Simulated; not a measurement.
# MnO2 (P4_2/mnm): a series of runs, part 2 of 2

**3. Relaxation of cell and atoms, PBEsol+U, collinear spin, ferromagnetic start**

File input.yaml:

```yaml
crystal:
  lattice:
    - [4.4004184607, 0.0, 0.0]
    - [0.0, 4.4004184607, 0.0]
    - [0.0, 0.0, 2.86707794]
  atoms:
    - { symbol: Mn, position: [0.5, 0.5, 0.5], spin: 4.0 }
    - { symbol: Mn, position: [0.0, 0.0, 0.0], spin: 4.0 }
    - { symbol: O, position: [0.80491615, 0.19508385, 0.5] }
    - { symbol: O, position: [0.69508385, 0.69508385, 0.0] }
    - { symbol: O, position: [0.19508385, 0.80491615, 0.5] }
    - { symbol: O, position: [0.30491615, 0.30491615, 0.0] }
hamiltonian:
  xc: pbesol
  pseudopotentials: { kind: paw }
  hubbard: { sites: [{ species: Mn, l: d, u_eff: 2.0 }] }
magnetization:
  spin_polarized: true
kpoints:
  mp_grid: { grid: [6, 6, 9] }
scf:
  occupations: { method: fermi_dirac, width: 0.05 }
output:
  forces: true
  stress: true
  eigenvalues: true
relax:
  f_tol: 0.01
  max_steps: 40
  cell: { stress_tol: 0.05 }
```

Potentials or basis: built-in PAW.

Run with:

```sh
> dft run input.yaml --threads 2 --pin off --max-ram 5632MiB --backend cpu --events-out ev --progress --plain --runs-dir out
```

Run time: 83 s. Hardware: 2 threads of AMD EPYC (Zen 3), shared host; peak memory 0.56 GiB.

It converged, with:

* Free energy: -9978.1209 eV
* Relaxed volume: 9.22 Å³/atom
* Relaxed cell: a = 4.390 Å, b = 4.390 Å, c = 2.871 Å, α = 90.00°, β = 90.00°, γ = 90.00°
* Space group after relaxing: P4_2/mnm (No. 136)
* Energy gained by relaxing: 0.2 meV/atom
* Ionic steps: 7
* Pressure after relaxing: 0.0 GPa
* Band gap on the k mesh: none (metal or under the smearing width)
* Net moment: 6.00 μB per cell
* Absolute moment: 6.37 μB per cell
* Site moments: Mn +2.49; O +0.04 μB

Step by step:
| step | energy change (eV) | largest force (eV/Å) | volume (Å³) |
| --- | --- | --- | --- |
| 1 | 0.0000 | 0.0538 | 55.52 |
| 2 | -0.0016 | 0.0127 | 55.41 |
| 3 | -0.0022 | 0.0011 | 55.34 |
| 4 | -0.0012 | 0.0011 | 55.34 |
| 5 | -0.0012 | 0.0002 | 55.33 |
| 6 | -0.0012 | 0.0002 | 55.33 |
| 7 | -0.0012 | 0.0002 | 55.33 |

Final structure:
```yaml
crystal:
  lattice:
    - [4.38981, 0.00000, 0.00000]
    - [0.00000, 4.38981, 0.00000]
    - [0.00000, 0.00000, 2.87104]
  atoms:
    - { symbol: Mn, position: [0.50000, 0.50000, 0.50000] }
    - { symbol: Mn, position: [0.00000, 0.00000, 0.00000] }
    - { symbol: O, position: [0.80529, 0.19471, 0.50000] }
    - { symbol: O, position: [0.69471, 0.69471, 0.00000] }
    - { symbol: O, position: [0.19471, 0.80529, 0.50000] }
    - { symbol: O, position: [0.30529, 0.30529, 0.00000] }
```

Levels at points of the mesh, in eV from the Fermi level:
Spin up:
| k point | band 26 | band 27 | band 28 | band 29 | band 30 | band 31 | band 32 | band 33 | band 34 | band 35 |
| --- | --- | --- | --- | --- | --- | --- | --- | --- | --- | --- |
| (0.00, 0.00, 0.00) | -1.45 | -0.92 | -0.92 | -0.52 | -0.34 | -0.22 | 2.87 | 2.87 | 3.53 | 7.70 |
| (0.00, -0.50, 0.00) | -1.61 | -1.57 | -1.57 | -0.86 | -0.86 | 2.33 | 2.33 | 2.64 | 2.64 | 10.08 |
| (-0.50, -0.50, 0.00) | -2.39 | -1.88 | -1.88 | -0.10 | -0.10 | 1.48 | 1.48 | 2.83 | 2.83 | 11.36 |
Spin down:
| k point | band 21 | band 22 | band 23 | band 24 | band 25 | band 26 | band 27 | band 28 |
| --- | --- | --- | --- | --- | --- | --- | --- | --- |
| (0.00, 0.00, 0.00) | -1.48 | -0.75 | -0.75 | -0.11 | 0.88 | 1.15 | 1.26 | 1.26 |
| (0.00, -0.50, 0.00) | -2.66 | -2.66 | -1.01 | -1.01 | 1.54 | 1.54 | 1.84 | 1.84 |
| (-0.50, -0.50, 0.00) | -2.37 | -2.37 | -1.75 | -1.75 | 0.88 | 0.88 | 1.27 | 1.27 |

Eigenvalues of the final occupation matrices:
| site | spin | trace | eigenvalues |
| --- | --- | --- | --- |
| site 1 | 1 | 3.94 | 0.48 0.50 0.98 0.99 0.99 |
| site 1 | 2 | 1.10 | 0.10 0.17 0.18 0.31 0.34 |
| site 2 | 1 | 3.94 | 0.48 0.50 0.98 0.99 0.99 |
| site 2 | 2 | 1.10 | 0.10 0.17 0.18 0.31 0.34 |

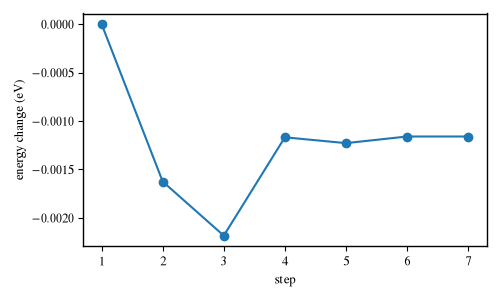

Energy along the run.

Caveat: the magnetic or orbital state may not be the lowest; the plane-wave basis is chosen anew once the cell has moved, so the energies of steps on either side of that aren't comparable; the pressure holds a Pulay correction of +1.0 GPa for the finite cutoff; only a ferromagnetic start was run, and an antiferromagnetic order may lie lower in energy. Zero-point motion and thermal expansion aren't in these numbers.

**4. Relaxation of cell and atoms, PBEsol+U, collinear spin, ferromagnetic start**

Changes to input.yaml since step 3:

```diff
@@ -15,3 +15,3 @@
   pseudopotentials: { kind: paw }
-  hubbard: { sites: [{ species: Mn, l: d, u_eff: 2.0 }] }
+  hubbard: { sites: [{ species: Mn, l: d, u_eff: 3.0 }] }
 magnetization:
@@ -26,2 +26,6 @@
   eigenvalues: true
+  write_density: true
+  write_potential: true
+  elf: true
+  volumetric_format: npy
 relax:
```

Run with:

```sh
> dft run input.yaml --threads 2 --pin off --max-ram 5632MiB --backend cpu --events-out ev --progress --plain --runs-dir out
```

Run time: 81 s. Hardware: 2 threads of AMD EPYC (Zen 3), shared host; peak memory 0.56 GiB.

It converged, with:

```yaml
Free_energy: -9976.7894 eV
Relaxed_volume: 9.27 Å³/atom
Relaxed_cell: a = 4.390 Å, b = 4.390 Å, c = 2.886 Å, α = 90.00°, β = 90.00°, γ = 90.00°
Space_group_after_relaxing: P4_2/mnm (No. 136)
Energy_gained_by_relaxing: 0.5 meV/atom
Ionic_steps: 6
Pressure_after_relaxing: 0.0 GPa
Band_gap_on_the_k_mesh: none (metal or under the smearing width)
Net_moment: 6.01 μB per cell
Absolute_moment: 6.56 μB per cell
Site_moments: Mn +2.58; O -0.01 μB
```

The path:
```tsv
step	energy change (eV)	largest force (eV/Å)	volume (Å³)
1	0.0000	0.0372	55.52
2	-0.0022	0.0103	55.57
3	-0.0022	0.0073	55.64
4	-0.0023	0.0010	55.63
5	-0.0030	0.0010	55.63
6	-0.0030	0.0010	55.63
```

Final structure:
```
Mn O
1.0
     4.39037    0.00000    0.00000
     0.00000    4.39037    0.00000
     0.00000    0.00000    2.88585
Mn O
2 4
Direct
  0.50000 0.50000 0.50000
  0.00000 0.00000 0.00000
  0.80552 0.19448 0.50000
  0.69448 0.69448 0.00000
  0.19448 0.80552 0.50000
  0.30552 0.30552 0.00000
```

Levels at points of the mesh, in eV from the Fermi level:
Spin up:
```tsv
k point	band 27	band 28	band 29	band 30	band 31	band 32	band 33	band 34
(0.00, 0.00, 0.00)	-0.72	-0.72	-0.70	-0.31	-0.15	2.88	2.88	3.51
(0.00, -0.50, 0.00)	-1.53	-1.53	-0.84	-0.84	2.34	2.34	2.66	2.66
(-0.50, -0.50, 0.00)	-1.68	-1.68	-0.10	-0.10	1.43	1.43	2.84	2.84
```
Spin down:
| k point | band 22 | band 23 | band 24 | band 25 | band 26 | band 27 |
| --- | --- | --- | --- | --- | --- | --- |
| (0.00, 0.00, 0.00) | -0.64 | -0.64 | 0.03 | 1.35 | 1.58 | 1.68 |
| (0.00, -0.50, 0.00) | -2.54 | -0.88 | -0.88 | 1.99 | 1.99 | 2.26 |
| (-0.50, -0.50, 0.00) | -2.29 | -1.63 | -1.63 | 1.33 | 1.33 | 1.69 |

Eigenvalues of the final occupation matrices:
```tsv
site	spin	trace	eigenvalues
site 1	1	3.98	0.50 0.51 0.98 0.99 0.99
site 1	2	1.03	0.09 0.15 0.16 0.30 0.33
site 2	1	3.98	0.50 0.51 0.98 0.99 0.99
site 2	2	1.03	0.09 0.15 0.16 0.30 0.33
```

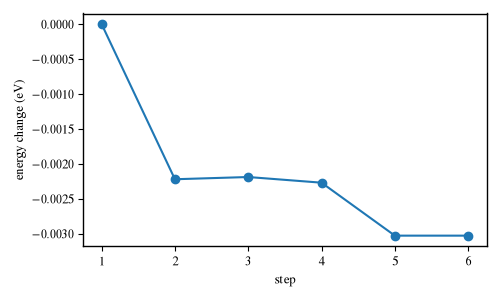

Energy along the run.

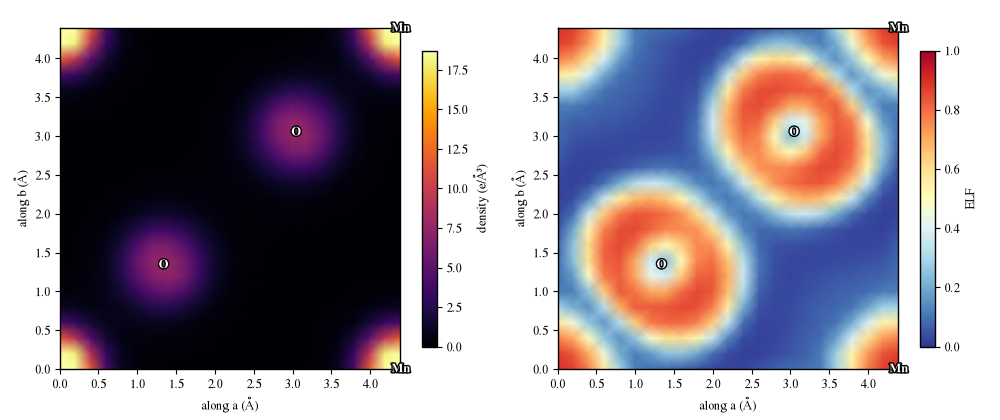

Density (left) and ELF (right) in the ab plane at z = 0.000 (fractional), which holds Mn and O. Only atoms in the plane are labelled; the density scale stops at 18.72 e/Å³. Both are smooth PAW fields of the valence electrons: close to the nuclei they are not physical.

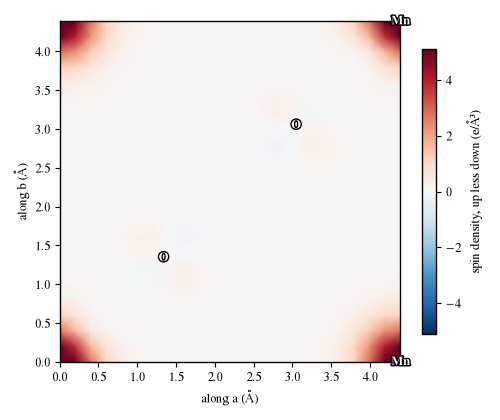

Spin density in the ab plane at z = 0.000 (fractional), which holds Mn and O.

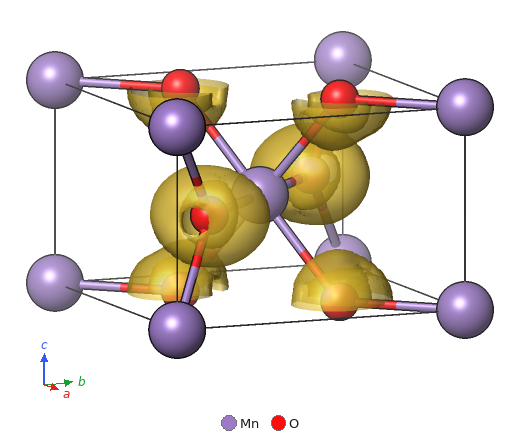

Surface of ELF = 0.77, just under the lower of the main maxima, in one cell; it is cut at the cell's faces.

The highest ELF values outside the cores: 0.86 beside O, off the lines to its neighbours, 0.6 Å from O; 0.83 on the O–Mn line, 0.6 Å from O; 0.82 in the shell around O, 0.6 Å from O.

Caveat: the magnetic or orbital state may not be the lowest; the plane-wave basis is chosen anew once the cell has moved, so the energies of steps on either side of that aren't comparable; the pressure holds a Pulay correction of +1.0 GPa for the finite cutoff; only a ferromagnetic start was run, and an antiferromagnetic order may lie lower in energy. Zero-point motion and thermal expansion aren't in these numbers.
